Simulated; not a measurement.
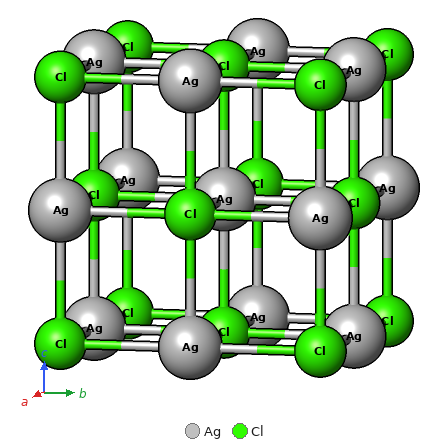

System: AgCl, space group Fm-3m (No. 225). The picture shows the conventional cell.

Input file:
```
crystal:
  lattice:
    - [0.0, 2.4546355154, 2.4546355154]
    - [2.4546355154, 0.0, 2.4546355154]
    - [2.4546355154, 2.4546355154, 0.0]
  atoms:
    - { symbol: Ag, position: [0.5, 0.5, 0.5] }
    - { symbol: Cl, position: [0.0, 0.0, 0.0] }
basis:
  ecutwfc: 420
kpoints:
  mp_grid: { grid: [10, 10, 10] }
hamiltonian:
  xc: pbesol
scf:
  occupations: { method: fixed }
output:
  eigenvalues: true
phonons:
  method: dfpt
  dielectric: true
  rigid_motions: translations
  eigenvectors: true
```

Launched with:
```bash
dft run input.yaml --threads 1 --pin off --max-ram 1228MiB --backend cpu --events-out ev --progress --plain --runs-dir out
```

How it was computed, with an electronic-structure code: optical phonons of an insulator on the approach to the zone centre along x, y and z with the field of polar modes, imaginary frequencies are negative, field response on a mesh refined by the program; plane waves with PAW datasets. Level: PBEsol, no spin polarisation.

wave cutoff 420 eV; k mesh 10×10×10; occupations fixed; pressure 40 GPa.

Predict the polar optical modes, transverse and longitudinal, approaching the zone centre along x.

The transverse (TO, twofold) lines lie at 259.4 and the longitudinal (LO) ones at 285.8 cm⁻¹, the same along x, y and z by the cubic symmetry.

```json
{"at": "x", "frequency (cm⁻¹)": "259.4", "degeneracy": "2", "dipole strength ((D/Å)²/amu)": "2.82"}
{"at": "x", "frequency (cm⁻¹)": "285.8", "degeneracy": "1", "dipole strength ((D/Å)²/amu)": "1.41"}
```

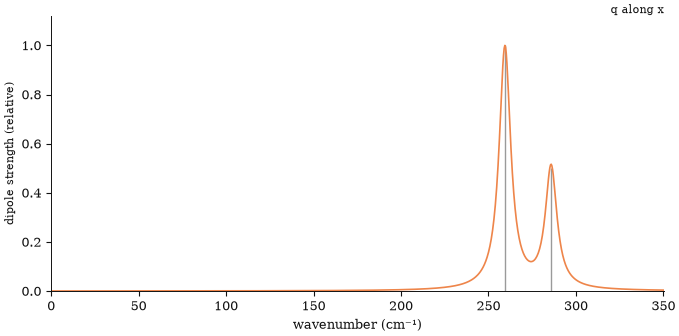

Lines are broadened by Lorentzians of 8 cm⁻¹ full width; the spectrum is scaled to its strongest line.

Cost: the PBEsol phonon run behind this needed 1.7 min of wall time on one thread (processor not recorded). The program was a development build.
